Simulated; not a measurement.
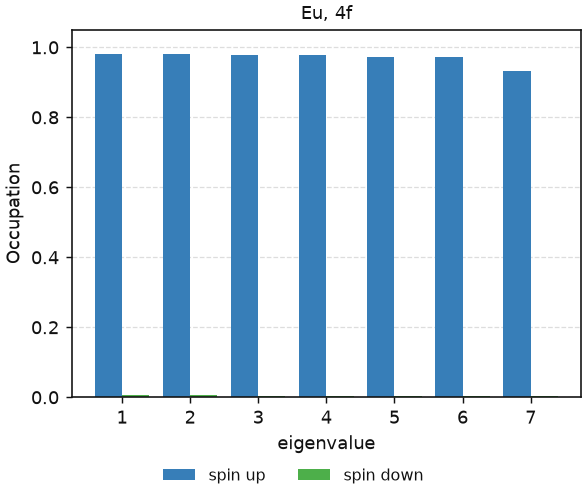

Eigenvalues of the local occupation matrix of the f shell (Löwdin-orthogonalised atomic projectors).

Calculation on EuAl2Ga2, space group I4/mmm (No. 139), 5 atoms in the cell.

Computed with an electronic-structure code: DFT PBE, scalar-relativistic, plane waves, PAW, spin-polarised, 6×6×6 k mesh, 420 eV cutoff, Gaussian smearing of 0.1 eV.

Q: How many states of the shell are filled, counting eigenvalues over 0.6?

A: Counting eigenvalues over 0.6 as filled, Eu has 7 filled f states (f⁷), 7 up and 0 down; the eigenvalues sum to 6.8.

The run may have settled in a state above the lowest, so this need not be the ground state. The k mesh is coarse for this system. Spin-orbit coupling is left out, which matters for Eu. Open shells can settle in several states, and this one need not be the lowest.

Run time: the PBE single point behind this (5 atoms in its input) needed 1.9 s (wall time) on 8 threads of Intel Xeon 6975P-C (Granite Rapids), with a peak memory of 0.65 GiB. The host was shared with other jobs. The program was a development build.
